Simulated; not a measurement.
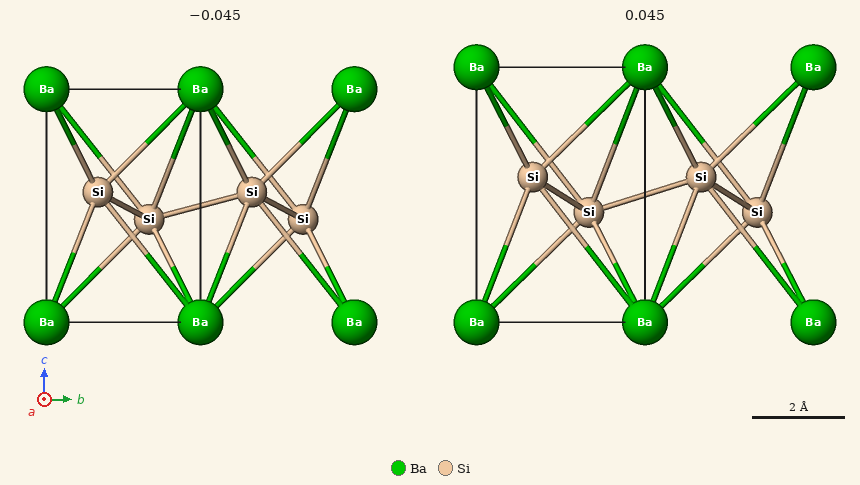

Crystalline BaSi$_{2}$ (set up in P-3m1), under equal strain along all axes (cell held, atoms relaxed), with energies (extrapolated to zero smearing) counted from the relaxed crystal, which is the row at zero. The picture shows the first and the last member. The picture is a ball-and-stick view of the cell of the calculation, repeated 1 × 2 × 1 with one cell outlined, seen along the a axis.

Computed with an electronic-structure code: DFT PBE, scalar-relativistic, plane waves, PAW. (plane-wave cutoff 420 eV; k-point mesh 12 × 12 × 8; occupations gaussian; smearing width 0.1 eV; no spin polarisation; atoms relaxed in a fixed cell; force threshold 0.008 eV/Å)

```csv
strain,energy (meV/atom),a (Å),c (Å)
−0.045,89.98,3.887,5.096
−0.03,37.90,3.948,5.176
−0.015,9.00,4.009,5.257
0.0,0.00,4.070,5.337
0.015,7.94,4.132,5.417
0.03,?,?,?
0.045,63.38,4.254,5.577
```

Estimate the missing row from the others, and compare with the calculation.

A parabola through three neighbouring rows (0.0, 0.015, 0.045) gives, with Lagrange weights, (−0.3333)(0.00) + (1.0000)(7.94) + (0.3333)(63.38) = 29.06 meV/atom. The calculation gives 29.72 meV/atom (a = 4.193 Å, c = 5.497 Å). The estimate is 0.66 meV/atom too low. From the first member to the last: Ba–Si 3.624 → 4.014 Å, Ba–Si 3.178 → 3.435 Å, Si–Si 2.322 → 2.574 Å.

The whole series:

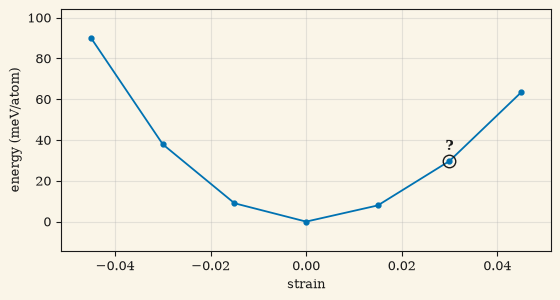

Wall times with 3 atoms in the input, where recorded: PBE single point, 8.6 s; PBE relaxation (6 runs), 17 to 24 s each. They ran on one thread (processor not recorded). Launch command of the longest: `dft run input.yaml --threads 1 --pin off --max-ram 1331MiB --backend cpu --events-out ev --progress --plain --runs-dir out`. This isn't a like-for-like benchmark. The program was a development build.
